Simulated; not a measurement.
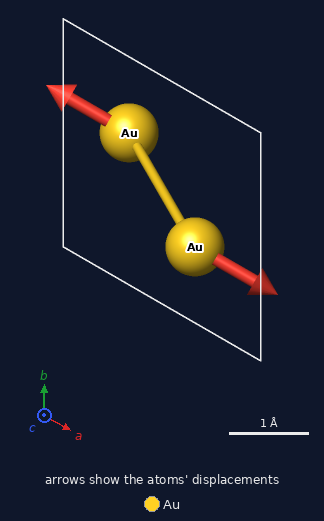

The lowest optical mode of crystalline Au, space group P6₃/mmc (No. 194), at the zone centre. Displacements are drawn as red arrows; their common scale and sign are arbitrary. A ball-and-stick model of the conventional cell, seen along the c axis. Lengths and directions refer to the drawn axes.

Level of theory: DFT PBE, scalar-relativistic, plane waves, PAW.

The input:
```yaml
crystal:
  lattice:
    - [1.4582280083, -2.5259136535, 0.0]
    - [1.4582280083, 2.5259136535, 0.0]
    - [0.0, 0.0, 4.8893443213]
  atoms:
    - { symbol: Au, position: [0.6666363783, 0.3333636217, 0.25] }
    - { symbol: Au, position: [0.3333636217, 0.6666363783, 0.75] }
basis:
  ecutwfc: 420
kpoints:
  mp_grid: { grid: [16, 16, 10] }
hamiltonian:
  xc: pbe
scf:
  occupations: { method: fermi_dirac, width: 0.15 }
output:
  eigenvalues: true
phonons:
  method: dfpt
  eigenvectors: true
```

Launched with:
```bash
dft run input.yaml --threads 1 --pin off --max-ram 3072MiB --backend cpu --events-out ev --progress --plain --runs-dir out
```

The frequencies depend somewhat on the k-mesh and the smearing.

> Is this crystal at a minimum with respect to the drawn distortion?

Yes: this softest mode has a real frequency, and so have all others here. That speaks for this wave vector alone: the rest of the zone isn't judged here. This is the E₂g mode (doubly degenerate; one member of the set is drawn) at 35 cm⁻¹, the lowest optical level, Raman-active by symmetry. All motion is along a; atoms of one kind move against one another, with no net shift of their sublattice.

Run time: a run of the PBE phonon calculation behind this took 79 s (wall time) on one thread of Intel Xeon Platinum 8488C (Sapphire Rapids), with a peak memory of 1.2 GiB. The host was shared with other jobs. The program was a development build.
